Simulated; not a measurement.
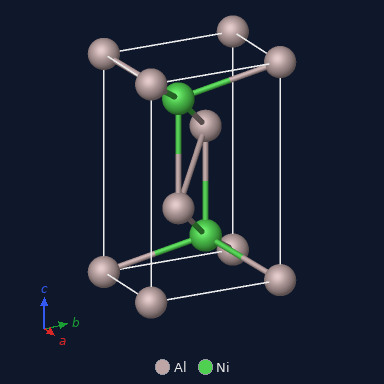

System: Al₃Ni₂, space group P-3m1 (No. 164). The picture shows the conventional cell.

Starting cell:
```
CELL_PARAMETERS angstrom
4.00670 0.00000 0.00000
-2.00340 3.46990 0.00000
0.00000 0.00000 4.86150
ATOMIC_POSITIONS crystal
Al 0.00000 0.00000 0.00000
Al 0.33333 0.66667 0.64840
Al 0.66667 0.33333 0.35160
Ni 0.33333 0.66667 0.14620
Ni 0.66667 0.33333 0.85380
```

Calculation: volume, enthalpy and cell of a crystal along a series of hydrostatic pressures at zero temperature, keeping its symmetry; changes are against the given cell; the k mesh follows the cell and the gap; plane waves with PAW datasets, Γ-centred k mesh. Level: r2SCAN, no spin polarisation.

- wave cutoff: 500 eV
- occupations: Gaussian
- k mesh at zero pressure: 12×12×8
- smearing width at zero pressure: 0.1 eV

Describe the result: the volume change against applied pressure. The applied pressure takes the values −3, 0, 3, 8, 15, 30, 60 GPa.

The volume change falls from 2.17 % at applied pressure −3 GPa to −21.82 % at 60 GPa. The solid is metallic at every point.

```
applied pressure (GPa)  volume change (%)
                    -3               2.17
                     0               0.00
                     3              -1.97
                     8              -4.85
                    15              -8.25
                    30             -13.96
                    60             -21.82
```

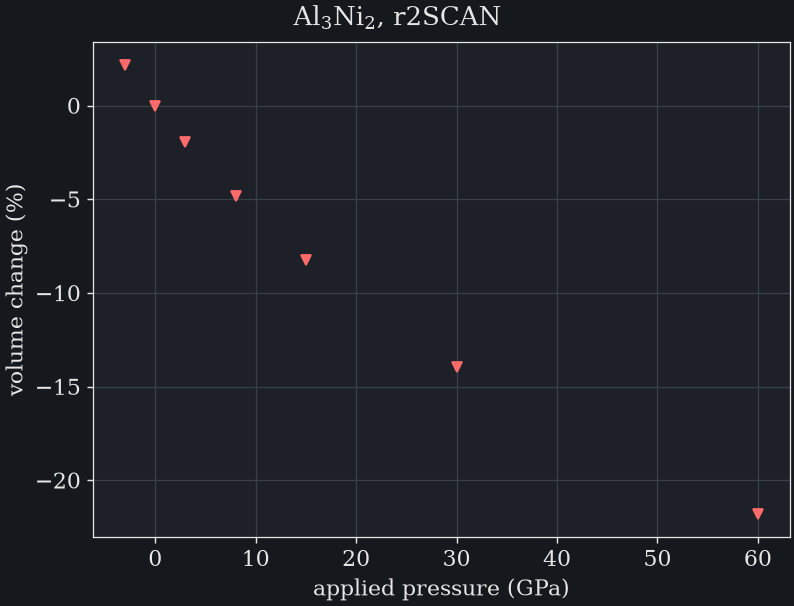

Limits of the calculation: no spin polarisation, a magnetic state may lie lower.

Time and hardware: 7 timed runs behind this (inputs of 5 atoms) needed 80 s to 2.6 min of wall time each (median 99 s), on one thread of Arm Neoverse V1 or virtual AMD Turin (Zen 5). Among them: r2SCAN cell relaxation, 2.6 min. Launch command: `dft run input.yaml --threads 1 --pin off --max-ram 2560MiB --backend cpu --events-out ev --progress --plain --runs-dir out`. The hosts were shared with other jobs. The program was a development build.
